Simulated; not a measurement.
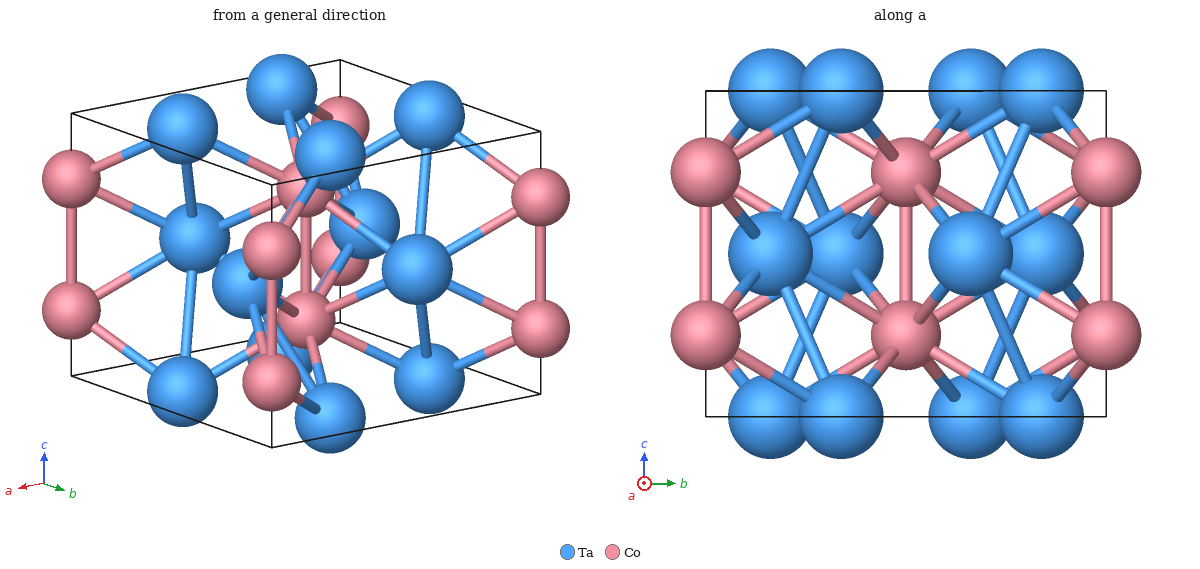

Shown here is a ball-and-stick view of the crystal, taken from a general direction and along the a axis. The frame is the conventional unit cell; atoms at its boundary are shown with their periodic copies.

Edges and angles: a = 6.246 Å, b = 6.246 Å, c = 5.078 Å, α = 90.00°, β = 90.00°, γ = 90.00°.

Question: What is the formula unit?

Answer: Ta2Co. The cell holds 8 Ta, 4 Co, counting shared atoms by their share.

Question: What are the crystal system and the lattice centring?

Answer: Body-centred tetragonal.

Question: Which of the 230 space groups is it?

Answer: I4/mcm (No. 140), with Ta on 8h and Co on 4a.

Question: How do the bonded atoms link up through the crystal?

Answer: The bonds build a three-dimensional framework.

Its origin is a structure listed in the Materials Project. It was relaxed at fixed volume with DFT PBE, scalar-relativistic, plane waves, PAW.

At this level of theory the cell isn't at rest (stretched, at -11 GPa), so its distances can differ from those at equilibrium, the more so the softer the solid.

Timing: the PBE fixed-volume relaxation behind this (6 atoms in its input) needed 86 s of wall time on one thread of Intel Xeon Platinum 8488C (Sapphire Rapids). The command was `dft run input.yaml --threads 1 --pin off --max-ram 2560MiB --backend cpu --events-out ev --progress --plain --runs-dir out`. The host was shared, and the program was a development build.
